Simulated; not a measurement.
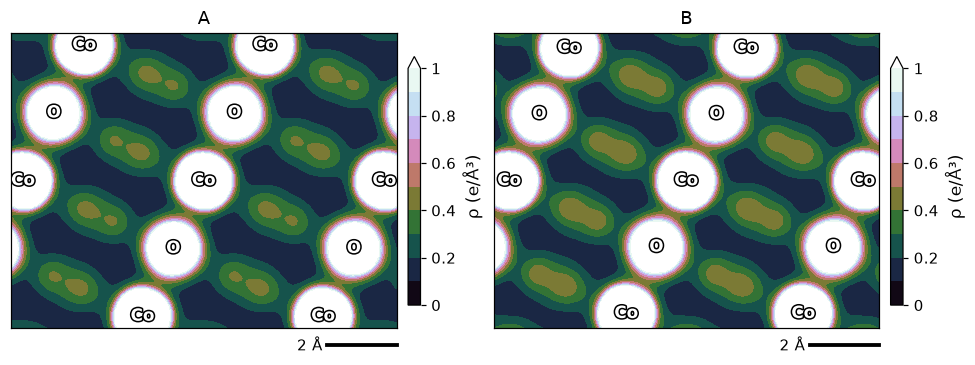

CoO. The valence pseudo-density of two cells that differ in size, on the (111) plane of each (indices in the axes of the calculation cell), at one length scale and on one colour scale; one has 9.2 and the other 9.8 Å³ an atom.

Method: Kohn-Sham DFT of a periodic cell, PBEsol, built-in PAW.

In a PAW calculation such maps are meaningful between the atoms, not at the nuclei.

The larger cell:

```cif
data_structure
_symmetry_space_group_name_H-M 'P 1'
_symmetry_Int_Tables_number 1
_cell_length_a 3.0180
_cell_length_b 3.0180
_cell_length_c 3.0180
_cell_angle_alpha 119.605
_cell_angle_beta 119.605
_cell_angle_gamma 90.686
_cell_volume 19.55
loop_
_atom_site_label
_atom_site_type_symbol
_atom_site_fract_x
_atom_site_fract_y
_atom_site_fract_z
_atom_site_occupancy
Co1 Co 0.00000 0.00000 0.00000 1
O1 O 0.50000 0.50000 0.00000 1
```

The smaller cell: a = 2.958 Å, b = 2.958 Å, c = 2.958 Å, α = 119.60°, β = 119.60°, γ = 90.69°.

**Which panel shows the smaller cell, and what does the compression change?**

Panel B is the smaller cell, by 6 % in volume. From the larger cell to the smaller, one Co–O contact goes from 2.15 to 2.10 Å, and the density at its midpoint from 0.41 to 0.45 e/Å³; the pressure goes from −12 to −2.5 GPa; the largest moment (Co) goes from 2.5 to 2.4 μB.

Two timed runs behind this (PBEsol single point; inputs of 2 atoms) took 43 s of wall time each, on 2 threads of Intel Xeon at 2.5 GHz (Skylake/Cascade Lake). Launch command: `dft run input.yaml --threads 2 --pin off --max-ram 5632MiB --backend cpu --events-out ev --progress --plain --runs-dir out`. The hosts were shared, and the program was a development build.
